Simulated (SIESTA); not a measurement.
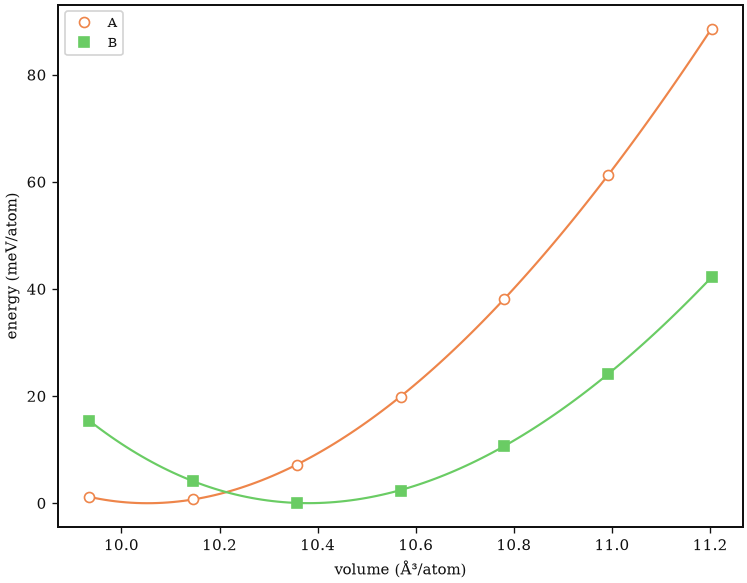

The figure compares two calculations of the energy against volume, each curve from its own zero. The first is for Ni, space group P6_3/mmc (No. 194).

The cell holds 2 atoms.

Computed with SIESTA 5.4.2: DFT in numerical atomic orbitals with pseudopotentials, collinear spins; energies at scaled volumes of the given cell, shape and fractions fixed, counted from the fit's minimum, third-order Birch-Murnaghan fit. Level: PBEsol, collinear spin.

- k mesh: 9×9×5
- occupations: Fermi–Dirac
- smearing width: 0.05 eV
- potentials: PseudoDojo 0.4 standard, converted to PSML, two zetas on semicore shells
- program settings: basis DZP, mesh cutoff 800 Ry

In the second, the level changes from PBEsol to LDA.

Which of A and B is the second calculation, and what did the change do?

A. The equilibrium volume falls from 10.38 to 10.05 Å³/atom (−3.2 %) and the bulk modulus rises from 238 to 265 GPa (+11 %).

For both, limits of the calculation: mulliken charges mean little with such far-reaching orbitals; short basis over semicore shells; the atomic fractions, and in a volume scan the shape, are frozen while scaling, which makes layered, chain and framework solids too stiff.

V0 and the bulk modulus come from third-order Birch–Murnaghan fits.

Wall times with 2 atoms in the input: LDA single point (7 runs), 63 to 72 s each; PBEsol single point (7 runs), 69 to 91 s each; LDA equation of state, 7.9 min; PBEsol equation of state, 8.9 min. They ran on one thread of Arm Neoverse V1. This isn't a like-for-like benchmark. The hosts were shared with other jobs, which can slow a run.
